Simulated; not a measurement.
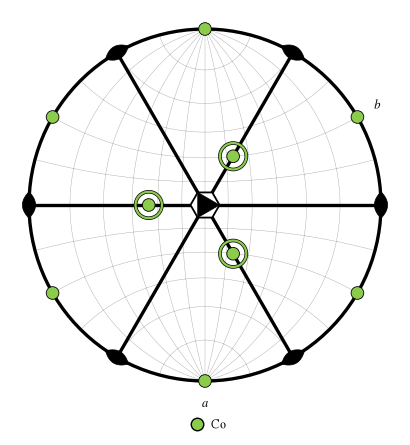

Directions from one cobalt atom at (1/3, 2/3, 1/4) to its bonded neighbours, in stereographic projection down c (filled: above the plane of the page or in it, open: below). Crystal: Co, the geometry relaxed with DFT PBE, scalar-relativistic, plane waves, PAW. Geometry calculated from the standardised cell; symmetry tolerance 0.002 Å.

Neighbours are counted up to 2.78 Å for Co. The symmetry elements of the site are drawn in: heavy lines are mirror planes (a heavy rim: a mirror in the plane of the page); lens, triangle, square and hexagon are 2-, 3-, 4- and 6-fold axes, a lens in an open square is −4, a triangle in an open hexagon −6; thin dashed diameters join the ends of axes that lie in the page; a small open circle marks inversion.

```cif
data_structure
_symmetry_space_group_name_H-M 'P 1'
_symmetry_Int_Tables_number 1
_cell_length_a 2.4941
_cell_length_b 2.4941
_cell_length_c 8.0880
_cell_angle_alpha 90.000
_cell_angle_beta 90.000
_cell_angle_gamma 120.000
_cell_volume 43.57
loop_
_atom_site_label
_atom_site_type_symbol
_atom_site_fract_x
_atom_site_fract_y
_atom_site_fract_z
_atom_site_occupancy
Co1 Co 0.00000 0.00000 0.00000 1
Co2 Co 0.33333 0.66667 0.25000 1
Co3 Co 0.00000 0.00000 0.50000 1
Co4 Co 0.66667 0.33333 0.75000 1
```

Q: How many neighbours are there, and at what angles?

A: 12: 6 Co at 2.48 Å, 6 Co at 2.49 Å. Angles between bonds: 60° (24×), 90° (12×), 109° (3×), 120° (18×), 146° (6×), 180° (3×).

Q: What is the site's symmetry in the crystal?

A: Point group -6m2 (D3h), order 12: one −6 axis, three twofold axes, four mirror planes. In P6₃/mmc, No. 194 this is Wyckoff position 2c.

Cost: a run of the PBE cell relaxation behind this (4 atoms in its input) took 5.8 min of wall time on one thread of Arm Neoverse V2. Launch command: `dft run input.yaml --threads 1 --pin off --max-ram 2560MiB --backend cpu --events-out ev --progress --plain --runs-dir out`. The host was shared, so the time is rough. The program was a development build.
